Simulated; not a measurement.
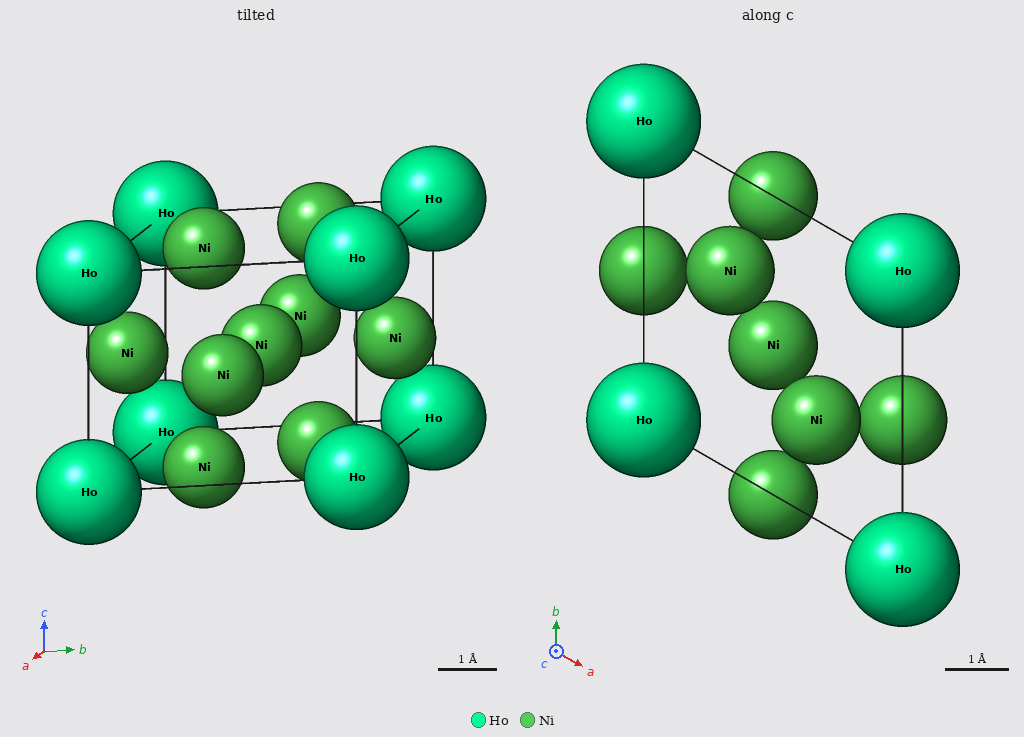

Structure drawing (spheres-only), viewed slightly off an axis and along the c axis. The parallelepiped is the conventional unit cell.

### Find the formula by counting the atoms in the cell.

HoNi$_{5}$. The cell holds 1 Ho, 5 Ni, counting shared atoms by their share.

### What lattice type does the structure have?

Primitive hexagonal.

### Determine the space group.

P6/mmm (No. 191), with Ho on 1a, Ni on 2c and Ni on 3g.

### What is the name of this structure type?

CaCu₅ type.

Where the cell comes from: a structure as deposited in the Crystallography Open Database, scaled to 96.6 % of the listed volume. No relaxation was applied. It went into a calculation with the program.

At this level of theory the cell isn't at rest (compressed, at 6 GPa), so its distances can differ from those at equilibrium, the more so the softer the solid.

Timing: the run behind this (6 atoms in its input) took 4.6 min (wall time) on one thread (processor not recorded). The program was a development build.
